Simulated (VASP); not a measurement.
## A series of single points on CdO

System: CdO (Fm-3m, 2 atoms in the cell).
Method: Kohn-Sham DFT of a periodic cell, PBEsol, VASP PAW PBE potentials, recommended, no spin polarisation (VASP 6.6.1).

The 7 runs differ only in the geometry, by an even scaling of the cell at fixed fractional positions. The structure derives from an entry of the Crystallography Open Database.

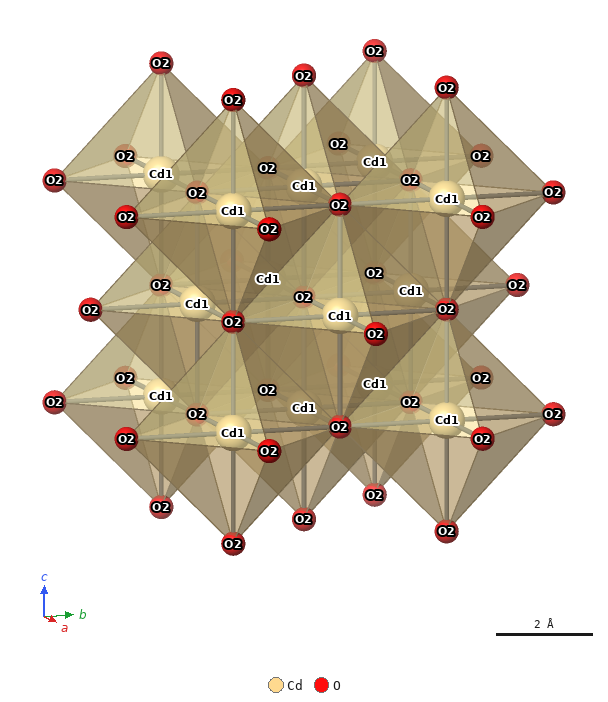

Figure 1. The structure of run 4 (polyhedral view of the cell 4 times as large as that of the calculation, set on its symmetry axes, seen slightly off an axis; polyhedra are completed across the faces of the cell; atoms are numbered from 1 in the order of the input).

### INCAR of run 4
```
SYSTEM = CdO
PREC = Accurate ; ENCUT = 520
EDIFF = 1E-7 ; ISMEAR = -1
SIGMA = 0.05 ; LREAL = .False.
LASPH = .True. ; NELM = 100
ALGO = Normal ; ISIF = 2
LWAVE = .False. ; LCHARG = .True.
GGA = PS ; LELF = .True.
LVHAR = .True. ; NBANDS = 16
```

### KPOINTS of run 4
```
Automatic mesh
0
Gamma
  10 10 10
  0 0 0
```

### POSCAR of run 4
```
CdO
1.0
    0.0000000000      2.3495000000      2.3495000000
    2.3495000000      0.0000000000      2.3495000000
    2.3495000000      2.3495000000      0.0000000000
Cd O
1 1
Direct
    0.0000000000      0.0000000000      0.0000000000
    0.5000000000      0.5000000000      0.5000000000
```

Command:
```bash
cat potpaw_PBE.64/Cd/POTCAR potpaw_PBE.64/O/POTCAR > POTCAR
mpirun -np 1 vasp_std > vasp.out
```

Run 3 has the same physical settings and fractional positions; its lattice vectors (Å) are:
```
   0.000000    2.333731    2.333731
   2.333731    0.000000    2.333731
   2.333731    2.333731    0.000000
```

### Results, with one run withheld

| run | volume per atom (Å³) | free energy per atom, from the lowest run given (meV) | pressure (GPa) |
| --- | --- | --- | --- |
| 1 | 12.191 | 28.92 | 11.47 |
| 2 | 12.451 | 13.39 | 7.45 |
| 3 | 12.710 | ? | ? |
| 4 | 12.970 | 0.00 | 0.76 |
| 5 | 13.229 | 0.85 | −2.06 |
| 6 | 13.488 | 6.00 | −4.56 |
| 7 | 13.748 | 15.01 | −6.79 |

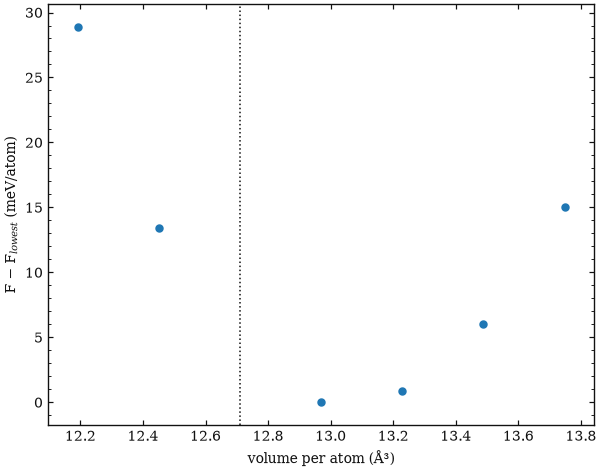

Figure 2. Free energy per atom of the runs given; the dotted line marks run 3.

Fit the runs given and predict run 3.

A cubic polynomial in V^(−2/3) (the Birch–Murnaghan form), fitted to the 6 runs given, misses them by under 0.01 meV per atom. With x = V^(−2/3) − 0.18093 Å⁻², it reads F = −0.11232 + 427.57 x + 4.0887e+05 x² + 8.8242e+05 x³ (meV per atom). At run 3 it gives 3.99 meV per atom, and the run itself gives 3.97. The slope of the fit gives a pressure −dF/dV of 4.07 GPa there, and the run prints 3.90 GPa. The two needn't agree exactly: the fit is approximate, and the printed stress carries an error of its own. The fit has its minimum at 13.050 Å³ per atom, where V d²F/dV² gives 145 GPa: the bulk modulus at this level, since symmetry fixes the shape and the positions.

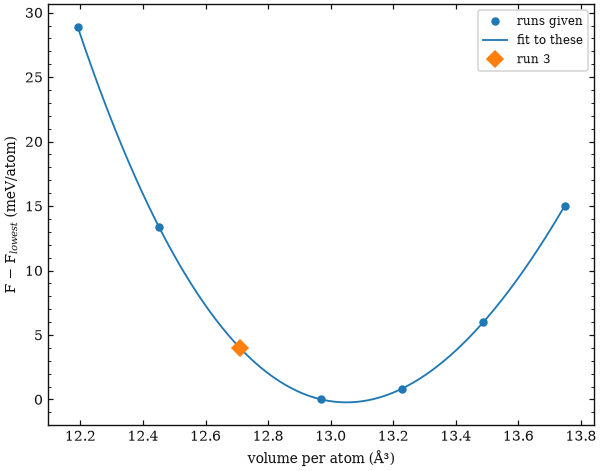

Figure 3. The fit and the withheld run.

### OSZICAR and lines of OUTCAR (run 3)
```
N       E                     dE             d eps       ncg     rms          rms(c)
DAV:   1     0.114360900857E+03    0.11436E+03   -0.10442E+04  1560   0.116E+03
DAV:   2    -0.670882650382E+01   -0.12107E+03   -0.11134E+03  1696   0.287E+02
DAV:   3    -0.100528997235E+02   -0.33441E+01   -0.33386E+01  1792   0.527E+01
DAV:   4    -0.100609798934E+02   -0.80802E-02   -0.80800E-02  1904   0.246E+00
DAV:   5    -0.100610022613E+02   -0.22368E-04   -0.22368E-04  1864   0.116E-01    0.103E+01
DAV:   6    -0.856127849958E+01    0.14997E+01   -0.40713E+00  2016   0.355E+01    0.936E+00
DAV:   7    -0.852049483409E+01    0.40784E-01   -0.56145E-01  1608   0.721E+00    0.495E+00
DAV:   8    -0.849996794475E+01    0.20527E-01   -0.10105E-01  1600   0.273E+00    0.648E-01
DAV:   9    -0.849633467018E+01    0.36333E-02   -0.70826E-03  1768   0.869E-01    0.126E-01
DAV:  10    -0.849631778374E+01    0.16886E-04   -0.93176E-04  1672   0.295E-01    0.486E-02
DAV:  11    -0.849633709099E+01   -0.19307E-04   -0.45816E-05  1824   0.701E-02    0.137E-02
DAV:  12    -0.849633451587E+01    0.25751E-05   -0.69906E-06  1744   0.349E-02    0.392E-03
DAV:  13    -0.849633442288E+01    0.92990E-07   -0.39096E-07  1720   0.625E-03
   1 F= -.84963344E+01 E0= -.84960676E+01  d E =-.533606E-03
[... from OUTCAR:]
  free energy    TOTEN  =        -8.49633442 eV
  energy without entropy =       -8.49580082  energy(sigma->0) =       -8.49606762
 E-fermi :   2.2444     XC(G=0): -12.0783     alpha+bet : -8.7324
  free  energy   TOTEN  =        -8.4963344229 eV
  energy  without entropy=       -8.4958008164  energy(sigma->0) =       -8.49606762
```

Wall times with 2 atoms in the input: PBEsol equation of state (6 runs), 9.9 to 27 s each; PBEsol single point, 26 s. They ran on one MPI rank of Intel Xeon Platinum 8488C (Sapphire Rapids). Each time covers all that its run computed. The hosts were shared with other jobs.
